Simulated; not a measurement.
System: NiGe.

Input file:

```
crystal:
  lattice:
    - [5.381, 0.0, 0.0]
    - [0.0, 3.428, 0.0]
    - [0.0, 0.0, 5.811]
  atoms:
    - { symbol: Ge, position: [0.312, 0.75, 0.917] }
    - { symbol: Ge, position: [0.688, 0.25, 0.083] }
    - { symbol: Ge, position: [0.188, 0.25, 0.417] }
    - { symbol: Ge, position: [0.812, 0.75, 0.583] }
    - { symbol: Ni, position: [0.495, 0.75, 0.31], spin: 1.0 }
    - { symbol: Ni, position: [0.505, 0.25, 0.69], spin: 1.0 }
    - { symbol: Ni, position: [0.005, 0.25, 0.81], spin: 1.0 }
    - { symbol: Ni, position: [0.995, 0.75, 0.19], spin: 1.0 }
hamiltonian:
  xc: pbesol
  pseudopotentials: { kind: paw }
magnetization:
  spin_polarized: true
kpoints:
  mp_grid: { grid: [5, 8, 5] }
scf:
  occupations: { method: fermi_dirac, width: 0.05 }
output:
  forces: true
  stress: true
  eigenvalues: true
  write_density: true
  write_potential: true
  elf: true
  volumetric_format: npy
```

Command:

```sh
dft run input.yaml --threads 4 --pin off --max-ram 11264MiB --backend cpu --events-out ev --progress --plain --runs-dir out
```

Below, planes, directions and counts refer to the conventional cell (a = 5.38 Å, b = 3.43 Å, c = 5.81 Å, α = 90.00°, β = 90.00°, γ = 90.00°).

Space group Pnma; computed pressure about −3 GPa in this cell; the program warned that a starting moment wasn't kept; spin-polarised, but the moments vanished.

The calculation used Kohn-Sham DFT of a periodic cell, PBEsol, built-in PAW.

> What will maps of the electron localisation function show?

Ni–Ge (2.33 Å): the ELF is about 0.40 at the midpoint.
Ni–Ge (2.46 Å): the ELF is about 0.40 at the midpoint.

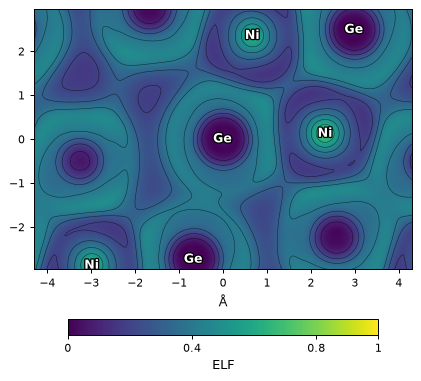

Computed electron localisation function on the (111) plane of the conventional cell. Atoms just off the plane (Ge, 0.3 Å away) can leave unmarked features too.

The PBEsol single point behind this (8 atoms in its input) took 21 s (wall time) on 4 threads of Arm Neoverse V2, with a peak memory of 0.89 GiB. The host was shared, and the program was a development build.
